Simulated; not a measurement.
**Geometry relaxation, with input and output: CoO (part 2 of 2)**

Continued. System: CoO (8 atoms in the cell). Method: DFT PBEsol, scalar-relativistic, plane waves, PAW; cutoff 420 eV, 6×6×6 k-mesh, Gaussian smearing of 0.1 eV, collinear spins. The structure derives from a Materials Project entry. The run did not end well.

Geometry of the input (Å; fractional positions):
```
3.0811  -4.2014  0.0000
3.0811  4.2014  0.0000
-2.8777  0.0000  3.0786
Co 0.6260  0.3740  0.2500
Co 0.3740  0.6260  0.7500
Co 0.1260  0.8740  0.2500
Co 0.8740  0.1260  0.7500
O  0.6247  0.3753  0.7500
O  0.1247  0.8753  0.7500
O  0.8753  0.1247  0.2500
O  0.3753  0.6247  0.2500
```

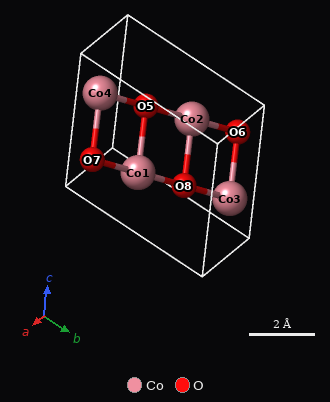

Fig. 1: The geometry at step 1 of the log (ball-and-stick view of the cell of the calculation, seen slightly off an axis; atoms are numbered from 1 in the order of the input).

What the program printed, continued:
```
SCF iter   1: F=—  HF=-22609.039812 eV  |F-HF|=—  |Δ(HF+E_count)|=         —  Δρ=4.75e-3 (↑4.75e-3 ↓4.74e-3)  dr2=1.94e-2  dr2_m=9.57e-3  M=-0.000 μB ∫|m|=10.107 μB  β_m=0.30  ethr=2.14e-5  ⟨swp⟩=1.4  Hψ=35193  notcnv=0
preconditioner: auto → Kerker (q_TF=auto, 2.819 Å⁻¹)  [metal: Δε(μ)=0.003 eV  Ē_g=11.423 eV  σ=0.100 eV  W_gap=0.02  n_scr=30 (ndim 8)  ℏωp=33.1 eV  f_vac=0.000  D(μ)=15.19/eV (n_scr^D=272)]
spin=Collinear: Kerker preconditioning applied to the charge; magnetization (m = ρ↑ − ρ↓) channel mixes plain (no charge-response kernel on spin).
SCF iter   2: F=—  HF=-22609.049189 eV  |F-HF|=—  |Δ(HF+E_count)|=   9.38e-3  Δρ=4.00e-3 (↑4.00e-3 ↓3.99e-3)  dr2=1.43e-2  dr2_m=7.36e-3  M=-0.000 μB ∫|m|=10.080 μB  β_m=0.44  ethr=2.11e-5  ⟨swp⟩=1.0  Hψ=8432  notcnv=0
SCF iter   3: F=—  HF=-22609.060321 eV  |F-HF|=—  |Δ(HF+E_count)|=   1.11e-2  Δρ=1.10e-3 (↑1.10e-3 ↓1.09e-3)  dr2=2.14e-3  dr2_m=2.06e-4  M=0.000 μB ∫|m|=10.046 μB  β_m=0.56  ethr=1.55e-5  ⟨swp⟩=2.0  Hψ=11594  notcnv=0
SCF iter   4: F=—  HF=-22609.059625 eV  |F-HF|=—  |Δ(HF+E_count)|=   6.96e-4  Δρ=4.08e-4 (↑4.08e-4 ↓4.08e-4)  dr2=3.13e-4  dr2_m=2.44e-5  M=-0.000 μB ∫|m|=10.030 μB  β_m=0.70  ethr=2.33e-6  ⟨swp⟩=2.0  Hψ=11199  notcnv=0
SCF iter   5: F=—  HF=-22609.059819 eV  |F-HF|=—  |Δ(HF+E_count)|=   1.94e-4  Δρ=5.35e-4 (↑5.26e-4 ↓5.35e-4)  dr2=3.12e-4  dr2_m=6.99e-5  M=0.000 μB ∫|m|=10.042 μB  β_m=0.70  ethr=3.41e-7  ⟨swp⟩=2.1  Hψ=11989  notcnv=0
SCF iter   6: F=—  HF=-22609.059834 eV  |F-HF|=—  |Δ(HF+E_count)|=   1.44e-5  Δρ=9.32e-5 (↑9.32e-5 ↓9.06e-5)  dr2=3.03e-5  dr2_m=2.21e-6  M=-0.000 μB ∫|m|=10.041 μB  β_m=0.76  ethr=3.39e-7  ⟨swp⟩=2.6  Hψ=14010  notcnv=0
SCF iter   7: F=—  HF=-22609.059823 eV  |F-HF|=—  |Δ(HF+E_count)|=   1.05e-5  Δρ=7.35e-5 (↑7.35e-5 ↓7.11e-5)  dr2=6.37e-6  dr2_m=1.63e-6  M=-0.000 μB ∫|m|=10.040 μB  β_m=0.88  ethr=3.30e-8  ⟨swp⟩=2.0  Hψ=11913  notcnv=0
SCF iter   8: F=—  HF=-22609.059824 eV  |F-HF|=—  |Δ(HF+E_count)|=   3.59e-7  Δρ=2.46e-5 (↑2.46e-5 ↓1.28e-5)  dr2=7.46e-7  dr2_m=1.16e-7  M=-0.000 μB ∫|m|=10.040 μB  β_m=0.94  ethr=6.92e-9  ⟨swp⟩=2.0  Hψ=11538  notcnv=0
SCF iter   9: F=—  HF=-22609.059824 eV  |F-HF|=—  |Δ(HF+E_count)|=   1.07e-8  Δρ=3.44e-5 (↑2.55e-5 ↓3.44e-5)  dr2=1.35e-6  dr2_m=1.23e-7  M=0.000 μB ∫|m|=10.040 μB  β_m=0.66  ethr=8.11e-10  ⟨swp⟩=2.0  Hψ=14662  notcnv=0
SCF iter  10: F=—  HF=-22609.059823 eV  |F-HF|=—  |Δ(HF+E_count)|=   9.05e-8  Δρ=8.66e-6 (↑5.04e-6 ↓8.66e-6)  dr2=4.35e-8  dr2_m=1.59e-8  M=-0.000 μB ∫|m|=10.040 μB  β_m=0.83  ethr=8.11e-10  ⟨swp⟩=2.6  Hψ=14304  notcnv=0
SCF iter  11: F=-22609.059823 eV  HF=-22609.059823 eV  |F-HF|=5.16e-7  |Δ(HF+E_count)|=   2.53e-8  Δρ=2.12e-5 (↑1.60e-5 ↓2.12e-5)  dr2=5.78e-7  dr2_m=1.04e-7  M=0.000 μB ∫|m|=10.040 μB  ethr=4.73e-11  ⟨swp⟩=1.3  Hψ=21249  notcnv=0
SCF 2 converged in 11 iterations: F = -22609.059823 eV  dr2 = 5.78e-7
relax step   2: F+E_penalty+E_count = -22609.05982292 eV  Δ(F+E_penalty+E_count) = -3.214e-1 eV  max|allowed force component| = 2.258e-1 eV/Å  Δτ_max = 0.0147 Å  P = -7.095 GPa  Ω = 75.643 Å³  energy of the carried Pulay correction = +1.945e-2 eV  (11 SCF iters, dr2 threshold 8.00e-7 eV, accepted)
Crystal: 8 atoms, lattice volume = 71.716 Å³
Basis set: ecut = 420 eV, 1409 PW (Γ), exchange–correlation on 72×72×60 points (8 copies of the dense FFT grid, shifted against one another)
iter 1 solved again at ethr=5.66e-5 eV; its pass at ethr=3.10e-3 eV (dr2=5.21e-2 eV) is discarded
SCF iter   1: F=—  HF=-22609.162844 eV  |F-HF|=—  |Δ(HF+E_count)|=         —  Δρ=9.02e-3 (↑9.02e-3 ↓9.01e-3)  dr2=5.22e-2  dr2_m=3.89e-2  M=0.000 μB ∫|m|=9.734 μB  β_m=0.30  ethr=5.66e-5  ⟨swp⟩=2.0  Hψ=43099  notcnv=0
preconditioner: auto → Kerker (q_TF=auto, 2.844 Å⁻¹)  [metal: Δε(μ)=0.002 eV  Ē_g=11.832 eV  σ=0.100 eV  W_gap=0.01  n_scr=30 (ndim 8)  ℏωp=34.0 eV  f_vac=0.000  D(μ)=14.70/eV (n_scr^D=260)]
spin=Collinear: Kerker preconditioning applied to the charge; magnetization (m = ρ↑ − ρ↓) channel mixes plain (no charge-response kernel on spin).
SCF iter   2: F=—  HF=-22609.174473 eV  |F-HF|=—  |Δ(HF+E_count)|=   1.16e-2  Δρ=7.42e-3 (↑7.42e-3 ↓7.41e-3)  dr2=3.74e-2  dr2_m=2.73e-2  M=0.000 μB ∫|m|=9.697 μB  β_m=0.46  ethr=5.66e-5  ⟨swp⟩=1.0  Hψ=8432  notcnv=0
SCF iter   3: F=—  HF=-22609.186215 eV  |F-HF|=—  |Δ(HF+E_count)|=   1.17e-2  Δρ=1.51e-3 (↑1.51e-3 ↓1.50e-3)  dr2=4.15e-3  dr2_m=3.60e-4  M=0.000 μB ∫|m|=9.640 μB  β_m=0.57  ethr=4.07e-5  ⟨swp⟩=2.0  Hψ=13949  notcnv=0
SCF iter   4: F=—  HF=-22609.184838 eV  |F-HF|=—  |Δ(HF+E_count)|=   1.38e-3  Δρ=5.86e-4 (↑5.84e-4 ↓5.86e-4)  dr2=8.79e-4  dr2_m=4.58e-5  M=-0.000 μB ∫|m|=9.618 μB  β_m=0.69  ethr=4.52e-6  ⟨swp⟩=2.1  Hψ=11663  notcnv=0
SCF iter   5: F=—  HF=-22609.185019 eV  |F-HF|=—  |Δ(HF+E_count)|=   1.81e-4  Δρ=7.35e-4 (↑6.92e-4 ↓7.35e-4)  dr2=6.18e-4  dr2_m=1.12e-4  M=0.000 μB ∫|m|=9.635 μB  β_m=0.81  ethr=9.55e-7  ⟨swp⟩=2.6  Hψ=13412  notcnv=0
SCF iter   6: F=—  HF=-22609.184974 eV  |F-HF|=—  |Δ(HF+E_count)|=   4.45e-5  Δρ=1.98e-4 (↑1.98e-4 ↓1.47e-4)  dr2=6.82e-5  dr2_m=9.36e-6  M=-0.001 μB ∫|m|=9.635 μB  β_m=0.84  ethr=6.72e-7  ⟨swp⟩=2.6  Hψ=14009  notcnv=0
SCF iter   7: F=—  HF=-22609.184951 eV  |F-HF|=—  |Δ(HF+E_count)|=   2.28e-5  Δρ=2.18e-4 (↑2.18e-4 ↓7.81e-5)  dr2=3.08e-5  dr2_m=6.56e-6  M=0.001 μB ∫|m|=9.633 μB  β_m=0.82  ethr=7.41e-8  ⟨swp⟩=2.0  Hψ=11894  notcnv=0
SCF iter   8: F=—  HF=-22609.184952 eV  |F-HF|=—  |Δ(HF+E_count)|=   7.79e-7  Δρ=1.33e-4 (↑4.75e-5 ↓1.33e-4)  dr2=1.30e-5  dr2_m=2.00e-6  M=-0.001 μB ∫|m|=9.632 μB  β_m=0.74  ethr=3.35e-8  ⟨swp⟩=2.2  Hψ=12130  notcnv=0
SCF iter   9: F=—  HF=-22609.184951 eV  |F-HF|=—  |Δ(HF+E_count)|=   1.55e-6  Δρ=2.29e-5 (↑2.12e-5 ↓2.29e-5)  dr2=8.48e-7  dr2_m=1.04e-7  M=0.000 μB ∫|m|=9.633 μB  β_m=0.84  ethr=1.41e-8  ⟨swp⟩=2.4  Hψ=12727  notcnv=0
SCF iter  10: F=—  HF=-22609.184951 eV  |F-HF|=—  |Δ(HF+E_count)|=   6.10e-8  Δρ=1.60e-5 (↑7.04e-6 ↓1.60e-5)  dr2=1.86e-7  dr2_m=4.38e-8  M=0.000 μB ∫|m|=9.633 μB  β_m=0.92  ethr=9.22e-10  ⟨swp⟩=2.5  Hψ=13409  notcnv=0
SCF iter  11: F=—  HF=-22609.184951 eV  |F-HF|=—  |Δ(HF+E_count)|=   1.16e-9  Δρ=7.88e-6 (↑7.88e-6 ↓3.21e-6)  dr2=4.27e-8  dr2_m=9.53e-9  M=0.000 μB ∫|m|=9.633 μB  β_m=0.96  ethr=2.02e-10  ⟨swp⟩=2.0  Hψ=9575  notcnv=0
SCF iter  12: F=—  HF=-22609.184951 eV  |F-HF|=—  |Δ(HF+E_count)|=   2.06e-8  Δρ=2.71e-5 (↑2.71e-5 ↓2.55e-5)  dr2=1.07e-6  dr2_m=1.92e-7  M=-0.001 μB ∫|m|=9.633 μB  β_m=0.98  ethr=4.64e-11  ⟨swp⟩=1.6  Hψ=9060  notcnv=0
SCF iter  13: F=-22609.184951 eV  HF=-22609.184951 eV  |F-HF|=4.81e-9  |Δ(HF+E_count)|=   1.89e-8  Δρ=1.77e-6 (↑1.72e-6 ↓1.77e-6)  dr2=5.28e-9  dr2_m=5.22e-10  M=0.000 μB ∫|m|=9.633 μB  ethr=4.64e-11  ⟨swp⟩=1.5  Hψ=17831  notcnv=0
the search or the solves at the SCF's close seem to have found levels that the self-consistency loop had missed (the run counts 4). By its estimate they hold under 1e-12 electrons; where the run keeps them, the occupations were computed again with them
SCF 3 converged in 13 iterations: F = -22609.184951 eV  dr2 = 5.28e-9
relax step   3: F+E_penalty+E_count = -22609.18495056 eV  Δ(F+E_penalty+E_count) = -1.251e-1 eV  max|allowed force component| = 1.011e-1 eV/Å  Δτ_max = 0.0260 Å  P = +1.866 GPa  Ω = 71.716 Å³  energy of the carried Pulay correction = +3.925e-2 eV  (13 SCF iters, dr2 threshold 8.00e-7 eV, accepted)
Crystal: 8 atoms, lattice volume = 71.959 Å³
Basis set: ecut = 420 eV, 1425 PW (Γ), exchange–correlation on 72×72×60 points (8 copies of the dense FFT grid, shifted against one another)
iter 1 solved again at ethr=5.54e-6 eV; its pass at ethr=3.10e-3 eV (dr2=5.10e-3 eV) is discarded
SCF iter   1: F=—  HF=-22609.195494 eV  |F-HF|=—  |Δ(HF+E_count)|=         —  Δρ=2.05e-3 (↑2.05e-3 ↓2.05e-3)  dr2=4.89e-3  dr2_m=1.47e-3  M=0.000 μB ∫|m|=9.609 μB  β_m=0.65  ethr=5.54e-6  ⟨swp⟩=2.0  Hψ=35478  notcnv=0
preconditioner: auto → Kerker (q_TF=auto, 2.359 Å⁻¹)  [metal: Δε(μ)=0.002 eV  Ē_g=11.829 eV  σ=0.100 eV  W_gap=0.01  n_scr=14 (ndim 8)  ℏωp=33.9 eV  f_vac=0.000  D(μ)=15.21/eV (n_scr^D=276)]
spin=Collinear: Kerker preconditioning applied to the charge; magnetization (m = ρ↑ − ρ↓) channel mixes plain (no charge-response kernel on spin).
SCF iter   2: F=—  HF=-22609.194905 eV  |F-HF|=—  |Δ(HF+E_count)|=   5.89e-4  Δρ=8.47e-4 (↑8.47e-4 ↓8.45e-4)  dr2=1.17e-3  dr2_m=1.89e-4  M=-0.000 μB ∫|m|=9.620 μB  β_m=0.61  ethr=5.32e-6  ⟨swp⟩=2.8  Hψ=12200  notcnv=0
SCF iter   3: F=—  HF=-22609.194956 eV  |F-HF|=—  |Δ(HF+E_count)|=   5.13e-5  Δρ=3.51e-4 (↑3.51e-4 ↓3.51e-4)  dr2=1.62e-4  dr2_m=4.13e-5  M=0.000 μB ∫|m|=9.624 μB  β_m=0.69  ethr=1.27e-6  ⟨swp⟩=2.0  Hψ=11900  notcnv=0
SCF iter   4: F=—  HF=-22609.194951 eV  |F-HF|=—  |Δ(HF+E_count)|=   4.60e-6  Δρ=2.28e-4 (↑2.28e-4 ↓2.28e-4)  dr2=5.55e-5  dr2_m=1.64e-5  M=0.000 μB ∫|m|=9.629 μB  β_m=0.80  ethr=1.77e-7  ⟨swp⟩=2.0  Hψ=12026  notcnv=0
SCF iter   5: F=—  HF=-22609.194965 eV  |F-HF|=—  |Δ(HF+E_count)|=   1.34e-5  Δρ=1.40e-4 (↑1.40e-4 ↓1.38e-4)  dr2=1.21e-5  dr2_m=5.49e-6  M=0.000 μB ∫|m|=9.632 μB  β_m=0.70  ethr=6.03e-8  ⟨swp⟩=2.0  Hψ=14607  notcnv=0
SCF iter   6: F=—  HF=-22609.194956 eV  |F-HF|=—  |Δ(HF+E_count)|=   8.27e-6  Δρ=2.16e-5 (↑2.12e-5 ↓2.16e-5)  dr2=3.79e-7  dr2_m=5.34e-8  M=0.000 μB ∫|m|=9.632 μB  β_m=0.85  ethr=1.32e-8  ⟨swp⟩=2.0  Hψ=14060  notcnv=0
SCF iter   7: F=-22609.194956 eV  HF=-22609.194957 eV  |F-HF|=1.07e-7  |Δ(HF+E_count)|=   2.39e-7  Δρ=1.21e-5 (↑7.52e-6 ↓1.21e-5)  dr2=1.32e-7  dr2_m=3.15e-8  M=0.000 μB ∫|m|=9.631 μB  ethr=4.12e-10  ⟨swp⟩=2.1  Hψ=25348  notcnv=0
SCF 4 converged in 7 iterations: F = -22609.194956 eV  dr2 = 1.32e-7
relax step   4: F+E_penalty+E_count = -22609.19495646 eV  Δ(F+E_penalty+E_count) = -1.001e-2 eV  max|allowed force component| = 8.256e-2 eV/Å  Δτ_max = 0.0078 Å  P = +0.866 GPa  Ω = 71.959 Å³  energy of the carried Pulay correction = +3.799e-2 eV  (7 SCF iters, dr2 threshold 8.00e-7 eV, accepted)
Crystal: 8 atoms, lattice volume = 72.082 Å³
Basis set: ecut = 420 eV, 1421 PW (Γ), exchange–correlation on 72×72×60 points (8 copies of the dense FFT grid, shifted against one another)
WARN: the translation (0.5, 0.5, 0) carries every atom to within crystal.symmetry.tolerance of an atom of its element with the starting moment reversed, but both spin channels are solved: site 5 translated lies 7.05e-6 (fractional; 4.16e-5 Å) from site 4 (counted from 0 in this solve's list of atoms, which can differ from the deck's where the deck declares a space group, asks for a supercell or sets defects), and one channel is solved only where every such distance is under 5.68e-14 (fractional). A two-channel solve makes about twice the Hamiltonian applications of a one-channel solve. Where the deck types every atom, coordinates typed digit for digit as the partner's plus the translation, between 0 and 1 (0.2553 and 0.7553), lie under that distance; relaxed ones, or ones converted from Cartesian, may not. crystal.symmetry.spin_inversion_symmetry: false solves both channels without this notice (see the input reference for what else it changes)
iter 1 solved again at ethr=5.75e-5 eV; its pass at ethr=3.10e-3 eV (dr2=5.29e-2 eV) is discarded
SCF iter   1: F=—  HF=-22609.215388 eV  |F-HF|=—  |Δ(HF+E_count)|=         —  Δρ=6.50e-3 (↑6.50e-3 ↓6.49e-3)  dr2=5.31e-2  dr2_m=1.49e-2  M=0.000 μB ∫|m|=9.543 μB  β_m=0.30  ethr=5.75e-5  ⟨swp⟩=2.0  Hψ=42250  notcnv=0
preconditioner: auto → Kerker (q_TF=auto, 2.842 Å⁻¹)  [metal: Δε(μ)=0.006 eV  Ē_g=11.801 eV  σ=0.100 eV  W_gap=0.03  n_scr=30 (ndim 8)  ℏωp=33.9 eV  f_vac=0.000  D(μ)=15.53/eV (n_scr^D=292)]
spin=Collinear: Kerker preconditioning applied to the charge; magnetization (m = ρ↑ − ρ↓) channel mixes plain (no charge-response kernel on spin).
SCF iter   2: F=—  HF=-22609.213121 eV  |F-HF|=—  |Δ(HF+E_count)|=   2.27e-3  Δρ=4.74e-3 (↑4.74e-3 ↓4.73e-3)  dr2=3.45e-2  dr2_m=7.54e-3  M=-0.000 μB ∫|m|=9.546 μB  β_m=0.65  ethr=5.75e-5  ⟨swp⟩=1.0  Hψ=8432  notcnv=0
SCF iter   3: F=—  HF=-22609.207030 eV  |F-HF|=—  |Δ(HF+E_count)|=   6.09e-3  Δρ=7.67e-4 (↑7.66e-4 ↓7.67e-4)  dr2=1.98e-3  dr2_m=1.16e-4  M=-0.000 μB ∫|m|=9.550 μB  β_m=0.81  ethr=3.75e-5  ⟨swp⟩=2.0  Hψ=13877  notcnv=0
SCF iter   4: F=—  HF=-22609.206689 eV  |F-HF|=—  |Δ(HF+E_count)|=   3.41e-4  Δρ=3.42e-4 (↑3.42e-4 ↓3.39e-4)  dr2=2.35e-4  dr2_m=2.71e-5  M=0.000 μB ∫|m|=9.552 μB  β_m=0.90  ethr=2.15e-6  ⟨swp⟩=2.0  Hψ=11319  notcnv=0
SCF iter   5: F=—  HF=-22609.206654 eV  |F-HF|=—  |Δ(HF+E_count)|=   3.46e-5  Δρ=1.12e-4 (↑1.01e-4 ↓1.12e-4)  dr2=1.27e-5  dr2_m=2.79e-6  M=0.000 μB ∫|m|=9.554 μB  β_m=0.95  ethr=2.56e-7  ⟨swp⟩=2.0  Hψ=12166  notcnv=0
SCF iter   6: F=—  HF=-22609.206657 eV  |F-HF|=—  |Δ(HF+E_count)|=   2.67e-6  Δρ=7.81e-5 (↑7.44e-5 ↓7.81e-5)  dr2=9.34e-6  dr2_m=4.08e-7  M=0.000 μB ∫|m|=9.554 μB  β_m=0.88  ethr=1.38e-8  ⟨swp⟩=2.0  Hψ=14777  notcnv=0
SCF iter   7: F=—  HF=-22609.206655 eV  |F-HF|=—  |Δ(HF+E_count)|=   1.42e-6  Δρ=4.51e-5 (↑3.42e-5 ↓4.51e-5)  dr2=1.90e-6  dr2_m=3.12e-7  M=0.000 μB ∫|m|=9.555 μB  β_m=0.88  ethr=1.02e-8  ⟨swp⟩=2.0  Hψ=14692  notcnv=0
SCF iter   8: F=—  HF=-22609.206655 eV  |F-HF|=—  |Δ(HF+E_count)|=   6.36e-7  Δρ=1.13e-5 (↑1.03e-5 ↓1.13e-5)  dr2=1.73e-7  dr2_m=2.57e-8  M=-0.000 μB ∫|m|=9.555 μB  β_m=0.93  ethr=2.06e-9  ⟨swp⟩=2.0  Hψ=13658  notcnv=0
SCF iter   9: F=—  HF=-22609.206655 eV  |F-HF|=—  |Δ(HF+E_count)|=   1.95e-8  Δρ=6.43e-6 (↑6.43e-6 ↓4.59e-6)  dr2=5.25e-8  dr2_m=2.04e-9  M=-0.000 μB ∫|m|=9.555 μB  β_m=0.80  ethr=1.88e-10  ⟨swp⟩=2.0  Hψ=14750  notcnv=0
iter 10 did not close the SCF: its close was put off until two iterations running show no level that it waits for move by more than its bar (scf_convergence_deferred on its scf_iter line)
SCF iter  10: F=-22609.206655 eV  HF=-22609.206655 eV  |F-HF|=2.49e-8  |Δ(HF+E_count)|=   1.31e-8  Δρ=5.65e-6 (↑5.65e-6 ↓3.89e-6)  dr2=3.16e-8  dr2_m=7.33e-9  M=0.000 μB ∫|m|=9.555 μB  β_m=0.84  ethr=5.71e-11  ⟨swp⟩=2.1  Hψ=24899  notcnv=0
iter 11 did not close the SCF: its close was put off until two iterations running show no level that it waits for move by more than its bar (scf_convergence_deferred on its scf_iter line)
SCF iter  11: F=-22609.206654 eV  HF=-22609.206655 eV  |F-HF|=1.40e-7  |Δ(HF+E_count)|=   1.99e-9  Δρ=1.06e-5 (↑1.06e-5 ↓1.04e-5)  dr2=1.61e-7  dr2_m=3.33e-8  M=0.000 μB ∫|m|=9.555 μB  β_m=0.92  ethr=3.44e-11  ⟨swp⟩=1.2  Hψ=17478  notcnv=0
```

Trajectory as extended XYZ (Å, eV, eV/Å), 4 frames, from step=1 to step=4:
```
8
Lattice="3.0811 -4.2014 0.0000 3.0811 4.2014 0.0000 -2.8777 0.0000 3.0786" Properties=species:S:1:pos:R:3:forces:R:3 step=1 energy=-22608.73843 pressure_GPa=-14.87
Co    2.3617   -1.0587    0.7696    0.0000   0.2615   0.0000
Co    0.9229    1.0587    2.3089    0.0000  -0.2615   0.0000
Co    2.3617    3.1430    0.7696    0.0000   0.2602   0.0000
Co    0.9229   -3.1430    2.3089    0.0000  -0.2602   0.0000
O     0.9229   -1.0478    2.3089    0.0000  -0.0416   0.0000
O     0.9229    3.1536    2.3089    0.0000  -0.0415   0.0000
O     2.3617   -3.1536    0.7696    0.0000   0.0415   0.0000
O     2.3617    1.0478    0.7696    0.0000   0.0416   0.0000
8
Lattice="3.0224 -4.1436 -0.0140 3.0224 4.1436 -0.0140 -2.8368 0.0000 3.0332" Properties=species:S:1:pos:R:3:forces:R:3 step=2 energy=-22609.05982 pressure_GPa=-7.09
Co    2.3132   -1.0297    0.7443    0.0000   0.2258   0.0000
Co    0.8947    1.0297    2.2609    0.0000  -0.2258   0.0000
Co    2.3132    3.1142    0.7443    0.0000   0.2244   0.0000
Co    0.8947   -3.1142    2.2609    0.0000  -0.2244   0.0000
O     0.8947   -1.0438    2.2609    0.0000  -0.0116   0.0000
O     0.8947    3.0998    2.2609    0.0000  -0.0113   0.0000
O     2.3132   -3.0998    0.7443    0.0000   0.0113   0.0000
O     2.3132    1.0438    0.7443    0.0000   0.0116   0.0000
8
Lattice="2.9541 -4.1106 -0.0413 2.9541 4.1106 -0.0413 -2.8003 0.0000 2.9922" Properties=species:S:1:pos:R:3:forces:R:3 step=3 energy=-22609.18495 pressure_GPa=1.87
Co    2.2540   -0.9960    0.7067    0.0000   0.1011   0.0000
Co    0.8538    0.9960    2.2028    0.0000  -0.1011   0.0000
Co    2.2540    3.1147    0.7067    0.0000   0.1004   0.0000
Co    0.8538   -3.1147    2.2028    0.0000  -0.1004   0.0000
O     0.8538   -1.0497    2.2028    0.0000  -0.0740   0.0000
O     0.8538    3.0609    2.2028    0.0000  -0.0740   0.0000
O     2.2540   -3.0609    0.7067    0.0000   0.0740   0.0000
O     2.2540    1.0497    0.7067    0.0000   0.0740   0.0000
8
Lattice="2.9515 -4.1314 -0.0452 2.9515 4.1314 -0.0452 -2.8018 0.0000 2.9936" Properties=species:S:1:pos:R:3:forces:R:3 step=4 energy=-22609.19496 pressure_GPa=0.87
Co    2.2510   -0.9934    0.7032    0.0000   0.0826   0.0000
Co    0.8501    0.9934    2.1999    0.0000  -0.0826   0.0000
Co    2.2510    3.1381    0.7032    0.0000   0.0820   0.0000
Co    0.8501   -3.1381    2.1999    0.0000  -0.0820   0.0000
O     0.8501   -1.0615    2.1999    0.0000  -0.0645   0.0000
O     0.8501    3.0699    2.1999    0.0000  -0.0643   0.0000
O     2.2510   -3.0699    0.7032    0.0000   0.0643   0.0000
O     2.2510    1.0615    0.7032    0.0000   0.0645   0.0000
```

What the run reported:

- outcome: stopped at the time limit
- space group (tolerance 0.01 Å): Cmme (67)
- final cell: a = 5.078 Å, b = 5.078 Å, c = 4.100 Å, α = 113.81°, β = 113.81°, γ = 108.91°
- hardware: 2 threads of Intel Xeon @ 2.50GHz (Skylake/Cascade Lake), 189 GiB of memory available, shared host
- wall time: 7.4 min (CPU time 12 min)
- peak memory: 0.78 GiB

What went wrong:

The run was cut off by its time limit, so the output is incomplete.
